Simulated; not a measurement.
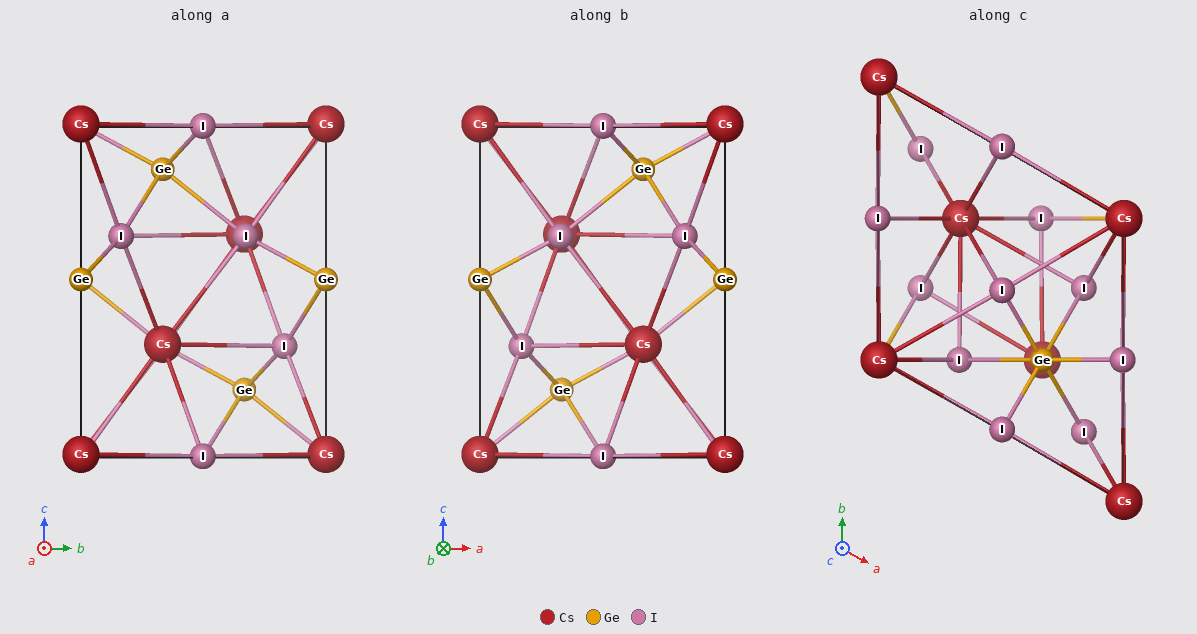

This ball-and-stick model is shown along the a axis, along the b axis and along the c axis. The conventional unit cell is outlined; an atom on or near a face, edge or corner is repeated at each equivalent position.

Pairs joined by sticks: Cs–I up to 4.98 Å, Ge–I up to 3.37 Å (cut-off distances).

The composition is CsGeI$_{3}$.

### To which atoms is each Ge bonded?

Six I in a distorted octahedral arrangement.

### What extended units do the bonds make?

The bonds build a three-dimensional framework.

The initial geometry was a measured structure from the Crystallography Open Database. The cell was then strained or its atoms displaced on purpose. It was run through an electronic-structure code as a DFT input.

The LDA single point behind this (5 atoms in its input) took 44 s (wall time) on one thread of Arm Neoverse V1, with a peak memory of 0.49 GiB. The host was shared with other jobs. The program was a development build.
